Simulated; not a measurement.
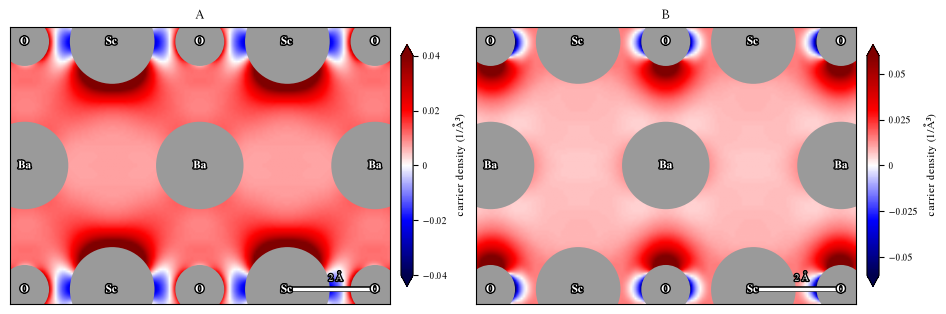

BaScO$_{2}$F, doped once with holes and once with electrons (0.1 e in the calculation's cell of 5 atoms, uniform background, atoms fixed). Each panel shows the carrier's density (positive where it sits) on the (101̄) plane of the conventional cell; grey discs cover the cores. Cores are masked to 1.0 Å (Ba), 1.0 Å (Sc), 0.6 Å (O) and 0.6 Å (F).

Space group P4/mmm. The cell comes from a database of computed structures, not from a measurement.

Level of theory: DFT PBE, scalar-relativistic, plane waves, PAW.

**Tell the hole from the electron.**

A is the electron: outside the cores it is densest at the edge of the masked core of Sc; it divides as Sc about 30 %, O about 30 %, Ba about 25 % and F about 15 %. B is the hole: outside the cores it is densest at the edge of the masked core of O; it divides as O about 65 %, Ba about 20 %, Sc about 10 % and F little. Shares are sums over atomic cells sized by the Bader volumes, which fill 30 % (Ba), 10 % (Sc), 40 % (O) and 15 % (F) of the cell, so only an excess over these marks a preference; they are shares of the net change, screening included, and the band-edge orbitals themselves can be more concentrated.

Run times: 3 timed runs behind this (inputs of 5 atoms) took 29 to 31 s of wall time each, on 2 threads of Arm Neoverse N1. Launch command: `dft run input.yaml --threads 2 --pin off --max-ram 4096MiB --backend cpu --events-out ev --progress --plain --runs-dir out`. The hosts were shared, and the program was a development build.
